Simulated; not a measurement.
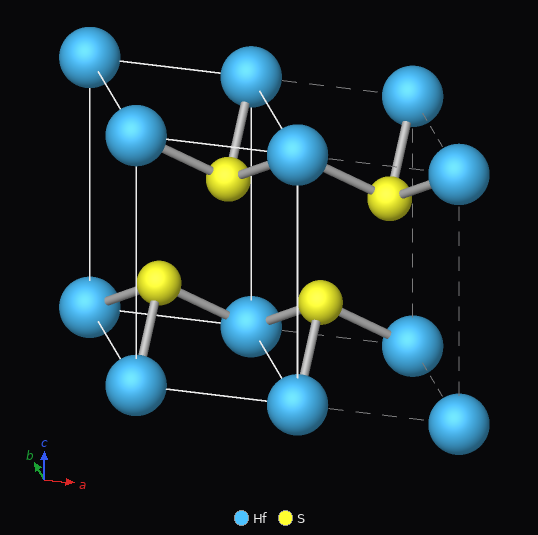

The figure gives a ball-and-stick picture of the atoms, viewed from a general direction. The solid frame is a single conventional unit cell within a 2×1×1 block.

What can be read from this drawing?

- Composition: HfS$_{2}$.
- Space group P-3m1 (No. 164), lattice primitive hexagonal.
- The structure is of the kind named cadmium iodide (CdI₂, 1T) type.
- Atoms per cell: 3 (1 Hf, 2 S).
- Hf is coordinated by six S in an octahedral arrangement. Each S has three Hf in a trigonal pyramidal arrangement. Some metal-metal contacts may not be counted.
- The contacts within bonding distance build HfS2 layers parallel to (001).

Provenance: a structure listed in the Materials Project. It was relaxed at fixed volume with DFT r2SCAN, scalar-relativistic, plane waves, PAW.

The r2SCAN fixed-volume relaxation behind this (3 atoms in its input) took 1.7 min (wall time) on one thread of Arm Neoverse V1, with a peak memory of 0.62 GiB. The host was shared with other jobs. The program was a development build.
